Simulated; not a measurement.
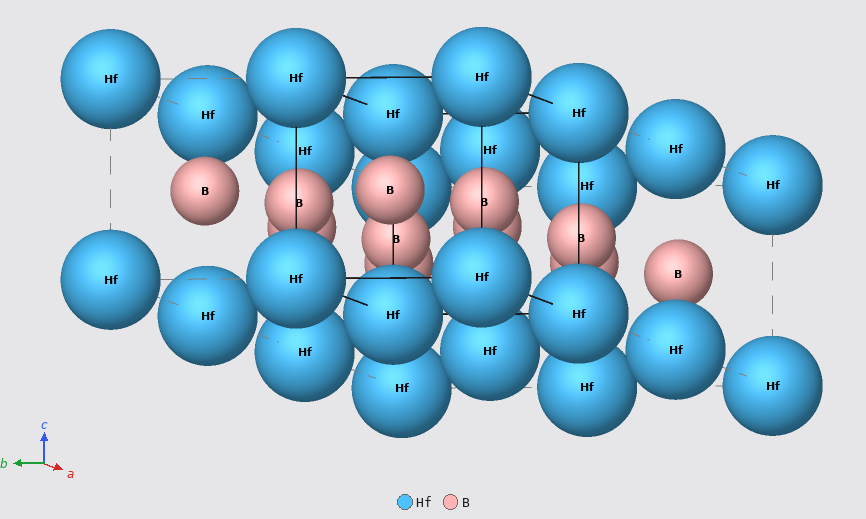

A spheres-only rendering, viewed from a general direction. Shown are 3×2×1 repeats of the conventional unit cell, one of them outlined in solid lines. Cell: a = 3.244 Å, b = 3.244 Å, c = 3.602 Å, α = 90.00°, β = 90.00°, γ = 120.00°.

The structure is one of HfB$_{2}$. Space group: P6/mmm (No. 191). Lattice: primitive hexagonal. Prototype: AlB₂ type. It has 3 atoms to the cell (1 Hf, 2 B). Each Hf is bonded to twelve B at about 2.6 Å. The coordination shell of B holds six Hf and three B (about 2.6 Å to Hf, 1.9 Å to B). Some metal-metal contacts may not be counted.

Origin of the cell: a structure listed in the Materials Project. Earlier steps of the study may have refined or changed the cell and positions. It was set up as input for a calculation with the program.

Run time: the PBE single point behind this (3 atoms in its input) lasted 0.06 s of wall time on one thread (processor not recorded). The program was a development build.
